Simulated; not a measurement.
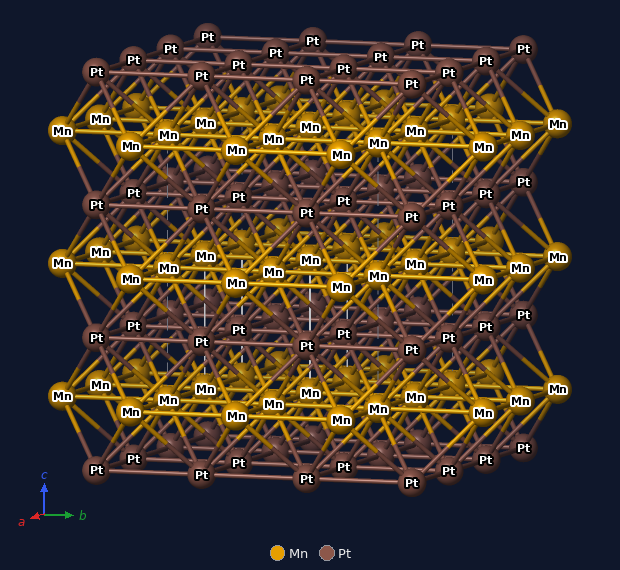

System MnPt (space group P4/mmm, No. 123); source of the atomic positions: coordinates from a relaxation with DFT PBE, scalar-relativistic, plane waves, PAW.

Bonds are taken as Mn–Mn below 3.2 Å, Mn–Pt below 3.1 Å and Pt–Pt below 3.2 Å; no other contact counts. Simplification: prune 0- and 1-connected atoms, fold 2-connected ones into links.

**What kind of net remains, and which atoms are its nodes?**

A uninodal 12-connected, three-periodic net: Mn and Pt are 12-connected nodes.

**Does the net have a name?**

It is the fcu net, known from cubic close packing.

**Is the net interpenetrated?**

It is a single net, without interpenetration.

**Give the first five terms of the coordination sequence (nodes one, two, three … edges away).**

Mn and Pt: 12, 42, 92, 162, 252.

**How many nodes does the smallest cycle have?**

Three.

The simplified net, drawn on the atoms' positions. Nodes are coloured by element. Edges to nodes outside the piece are drawn as stubs.

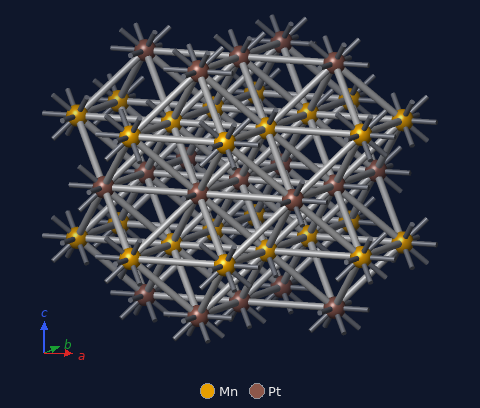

Run time: a run of the PBE cell relaxation behind this (2 atoms in its input) needed 1.7 min on one thread of Arm Neoverse V1, with a peak memory of 0.55 GiB. The command was `dft run input.yaml --threads 1 --pin off --max-ram 2560MiB --backend cpu --events-out ev --progress --plain --runs-dir out`. The host was shared, so the time is rough. The program was a development build.
